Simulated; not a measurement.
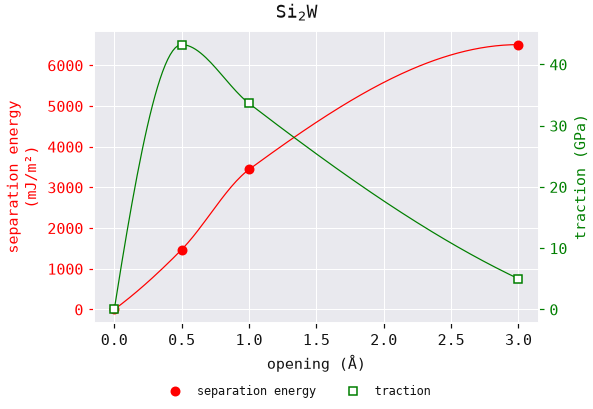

Plotted: separation energy and traction against opening for Si₂W, space group I4/mmm (No. 139).

The given structure:
```yaml
crystal:
  lattice:
    - [-1.61450, 1.61450, -3.93341]
    - [-3.22900, 0.00000, 0.00000]
    - [-1.61450, 11.30148, 3.93341]
  atoms:
    - { symbol: Si, position: [0.41449, 0.25093, 0.87544] }
    - { symbol: Si, position: [0.66449, 0.00093, 0.12544] }
    - { symbol: Si, position: [0.91449, 0.75093, 0.37544] }
    - { symbol: Si, position: [0.16449, 0.50093, 0.62544] }
    - { symbol: Si, position: [0.83551, 0.49907, 0.95816] }
    - { symbol: Si, position: [0.08551, 0.24907, 0.20816] }
    - { symbol: Si, position: [0.33551, 0.99907, 0.45816] }
    - { symbol: Si, position: [0.58551, 0.74907, 0.70816] }
    - { symbol: W, position: [0.25000, 0.75000, 0.04180] }
    - { symbol: W, position: [0.50000, 0.50000, 0.29180] }
    - { symbol: W, position: [0.75000, 0.25000, 0.54180] }
    - { symbol: W, position: [0.00000, 0.00000, 0.79180] }
```

How it was computed, with an electronic-structure code: rigid opening of a crystal across a plane by lengthening cell vector c along the normal, one cut a cell, unrelaxed, by plane-wave density functional theory with PAW datasets, free energies less that of the undisturbed cell; scalar-relativistic. Level: PBE, no spin polarisation.

```
          setting                          value
      wave cutoff                         420 eV
           k mesh                        11×15×4
      occupations                       Gaussian
   smearing width                        0.15 eV
          k shift         (0, 0, 0) (mesh steps)
            start                        relaxed
height of the cut  0 (fraction of cell vector c)
```

### How does the separation energy vary with opening?

It rises from 0.0 mJ/m² at opening 0.0 Å to 6509.7 mJ/m² at 3.0 Å.

### What does the traction do across the range?

It goes from 0.00 GPa at opening 0.0 Å to 5.01 GPa at 3.0 Å, not monotonically, with a high of 43.24 GPa at 0.5 Å.

Cost: 4 of the runs behind this (PBE single point; inputs of 12 atoms) took 61 s to 2.8 min of wall time each, on 2 threads of virtual AMD Turin (Zen 5). Launch command: `dft run input.yaml --threads 2 --pin off --max-ram 5120MiB --backend cpu --events-out ev --progress --plain --runs-dir out`. The hosts were shared with other jobs. The program was a development build.
